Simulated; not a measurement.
The coordinates of a crystal:

```yaml
crystal:
  lattice:
    - [4.38246, 0.00000, 0.00000]
    - [0.00000, 4.38246, 0.00000]
    - [0.00000, 0.00000, 4.38246]
  atoms:
    - { symbol: Hf, position: [0.00000, 0.00000, 0.00000] }
    - { symbol: N, position: [0.50000, 0.00000, 0.00000] }
    - { symbol: Hf, position: [0.00000, 0.50000, 0.50000] }
    - { symbol: N, position: [0.50000, 0.50000, 0.50000] }
    - { symbol: Hf, position: [0.50000, 0.00000, 0.50000] }
    - { symbol: N, position: [0.00000, 0.00000, 0.50000] }
    - { symbol: Hf, position: [0.50000, 0.50000, 0.00000] }
    - { symbol: N, position: [0.00000, 0.50000, 0.00000] }
```

Question: Say what kind of structure these coordinates give.

Answer: Formula: HfN. The symmetry is that of Fm-3m (No. 225), on a face-centred cubic lattice. Type of structure: rock salt (NaCl type). The cell comprises 4 formula units: 4 Hf, 4 N. Hf is linked to twelve Hf and six N (3.10 Å to Hf, 2.19 Å to N). N is linked to six Hf in an octahedral arrangement at 2.19 Å. The bonds build a three-dimensional framework.

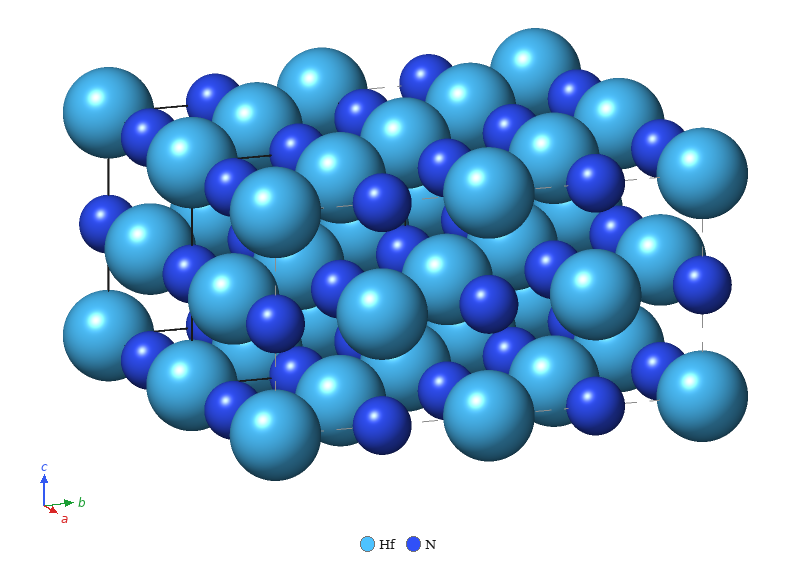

Spheres-only representation of a periodic structure, projected slightly off an axis. The drawing covers 2×2×1 cells, and the solid lines enclose one conventional unit cell.

Starting structure: a structure as deposited in the Crystallography Open Database. The cell was then strained or its atoms displaced on purpose. The program was used for an electronic-structure calculation on it.

At this level of theory the run's own cell isn't at rest (compressed, at 33 GPa), so its distances can differ from those at equilibrium, the more so the softer the solid.

The r2SCAN single point behind this (2 atoms in its input) took 21 s (wall time) on one thread of Intel Xeon at 2.5 GHz (Skylake/Cascade Lake), with a peak memory of 0.46 GiB. The command was `dft run input.yaml --threads 1 --pin off --max-ram 2560MiB --backend cpu --events-out ev --progress --plain --runs-dir out`. The host was shared with other jobs. The program was a development build.
